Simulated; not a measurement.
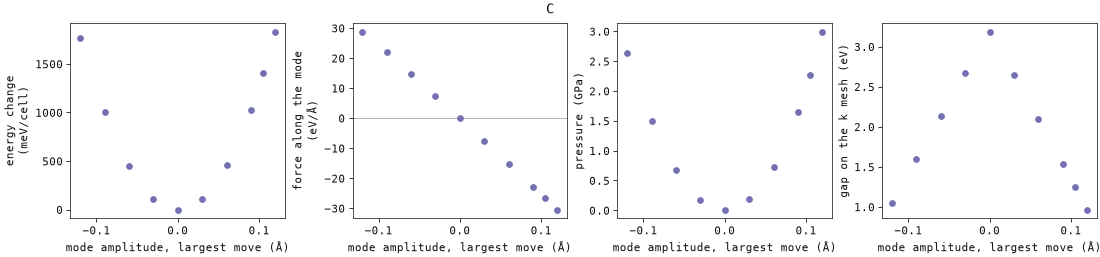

The figure shows the energy change, force along the mode, pressure and gap on the k mesh against mode amplitude for C, space group Im-3m (No. 229).

Cell as given: a = 4.207 Å, b = 4.207 Å, c = 4.207 Å, α = 109.47°, β = 109.47°, γ = 109.47°; 8 atoms.

Method: a normal mode of the cell frozen into a crystal at growing amplitude, by plane-wave density functional theory with PAW datasets, free energies less that of the undisturbed cell, pressure positive in compression; scalar-relativistic. Level: r2SCAN, no spin polarisation.

- wave cutoff: 500 eV
- k mesh: 8×8×8
- occupations: Gaussian
- smearing width: 0.05 eV
- k shift: (0, 0, 0) (mesh steps)
- start: relaxed

Give the values behind the plot as a table.

| mode amplitude, largest move (Å) | energy change (meV/cell) | force along the mode (eV/Å) | pressure (GPa) | gap on the k mesh (eV) |
| --- | --- | --- | --- | --- |
| −0.120 | 1764.0 | 28.8 | 2.639 | 1.054 |
| −0.090 | 1001.7 | 22.0 | 1.492 | 1.594 |
| −0.060 | 448.8 | 14.9 | 0.673 | 2.133 |
| −0.030 | 112.9 | 7.5 | 0.179 | 2.666 |
| 0.000 | 0.0 | 0.0 | 0.012 | 3.186 |
| 0.030 | 114.0 | −7.6 | 0.185 | 2.645 |
| 0.060 | 457.5 | −15.3 | 0.718 | 2.091 |
| 0.090 | 1030.7 | −22.9 | 1.642 | 1.529 |
| 0.105 | 1402.9 | −26.7 | 2.262 | 1.248 |
| 0.120 | 1831.5 | −30.4 | 2.994 | 0.966 |

Run times: 10 of the runs behind this (r2SCAN single point; inputs of 8 atoms) took 2.4 to 17 s of wall time each (median 13 s), on 2 threads of Arm Neoverse V2. Launch command: `dft run input.yaml --threads 2 --pin off --max-ram 5120MiB --backend cpu --events-out ev --progress --plain --runs-dir out`. The hosts were shared, so the times are rough. The program was a development build.
